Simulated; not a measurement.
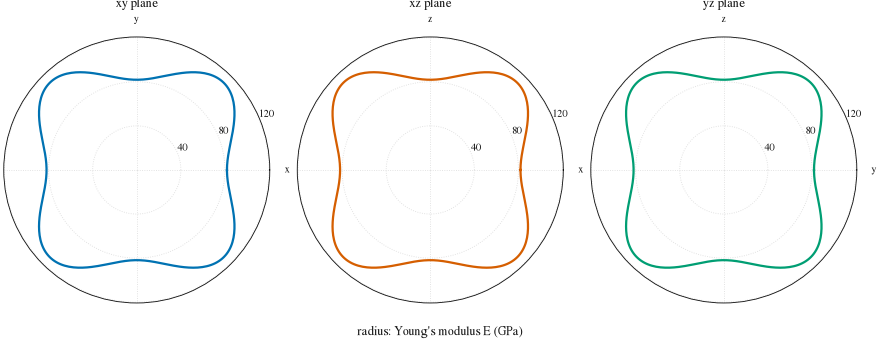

The figure shows the Young's modulus as a function of direction in the xy, xz and yz planes.

Computed with an electronic-structure code: plane-wave DFT, no spin polarisation; elastic constants in Voigt order on the axes of the given cell. Level: LDA.

> For which of these solids was it computed?
A. AgBr, Fm-3m (No. 225), 23.6 Å³/atom
B. BeTe, F-43m (No. 216), 21.3 Å³/atom
C. GaN, P6_3mc (No. 186), 11.3 Å³/atom
D. SnTe, Fm-3m (No. 225), 31.3 Å³/atom

B, BeTe: E along x, y, z: 81.8, 81.8, 81.8 GPa. The others give: SnTe, E along x, y, z: 127, 127, 127 GPa; AgBr, E along x, y, z: 25.6, 25.6, 25.6 GPa; GaN, E along x, y, z: 297, 297, 353 GPa.

For AgBr, limits of the calculation: cell stressed by over 3 GPa.

For GaN, limits of the calculation: cell stressed by over 3 GPa.

Time and hardware: 4 timed runs behind this (LDA elastic-constant; inputs of 2 to 4 atoms) needed 3.1 to 96 s of wall time each, on 2 threads of various Arm Neoverse and Intel Xeon processors. The hosts were shared, and the program was a development build.
